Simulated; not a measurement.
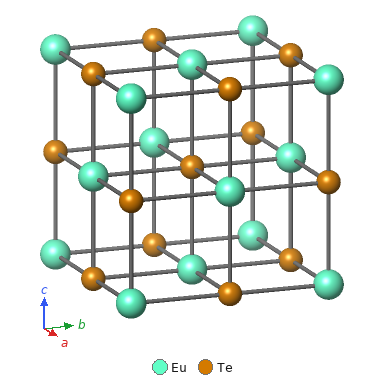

System: EuTe, space group Fm-3m (No. 225). The picture shows the conventional cell.

Starting cell:
```
CELL_PARAMETERS angstrom
0.00000 3.29200 3.29200
3.29200 0.00000 3.29200
3.29200 3.29200 0.00000
ATOMIC_POSITIONS crystal
Eu 0.00000 0.00000 0.00000
Te 0.50000 0.50000 0.50000
```

Computed with an electronic-structure code: periodic Kohn-Sham DFT of a crystal at fixed atoms, scaled to the stated factor times the given cell; pressure positive in compression. Level: PBE, collinear spin. The state reached is ferromagnetic.

method frozen-core PAW; relativity scalar; k mesh 11×11×11; occupations Fermi–Dirac; smearing width 0.05 eV; wave cutoff 420 eV; PAW set soft_2.

V(given) is 35.68 Å³/atom.

What does the calculation give for the pressure and cell moment against V/V(given)? The V/V(given) takes the values 0.941, 0.980, 1.000, 1.020, 1.060.

The pressure falls from 1.438 GPa at V/V(given) 0.941 to −2.235 GPa at 1.060, and changes sign near 0.979. The cell moment rises from 6.988 μB at V/V(given) 0.941 to 7.000 μB at 1.060. The volume at zero pressure from a fit of the pressures is 34.9 Å³/atom. The bulk modulus from that fit is 33.4 GPa.

```csv
V/V(given),pressure (GPa),cell moment (μB)
0.941,1.438,6.988
0.980,-0.048,6.994
1.000,-0.685,6.997
1.020,-1.259,6.998
1.060,-2.235,7.000
```

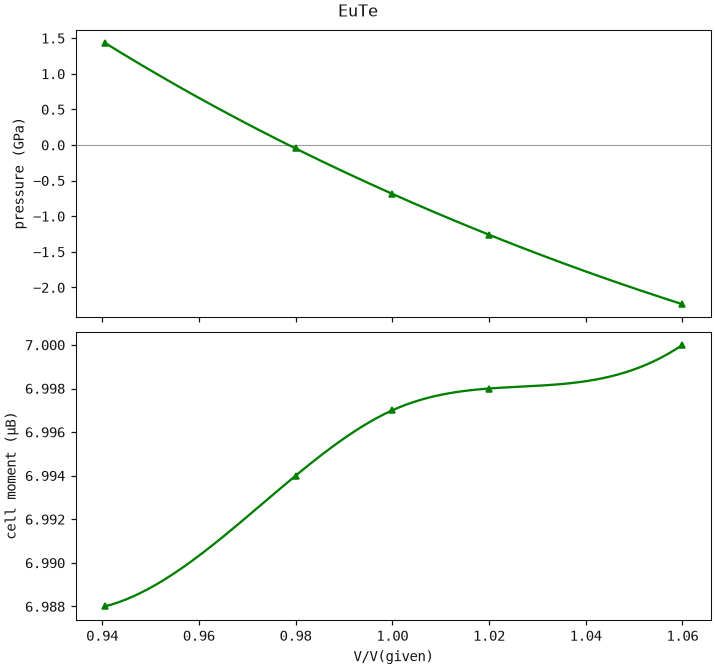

Note: no spin-orbit coupling on heavy atoms; open f shell, the state may not be the lowest.

Timing: 5 timed runs behind this (inputs of 2 atoms) took 21 to 31 s of wall time each (median 29 s), on one thread (processor not recorded). Launch command: `dft run input.yaml --threads 1 --pin off --max-ram 3072MiB --backend cpu --events-out ev --progress --plain --runs-dir out`. The program was a development build.
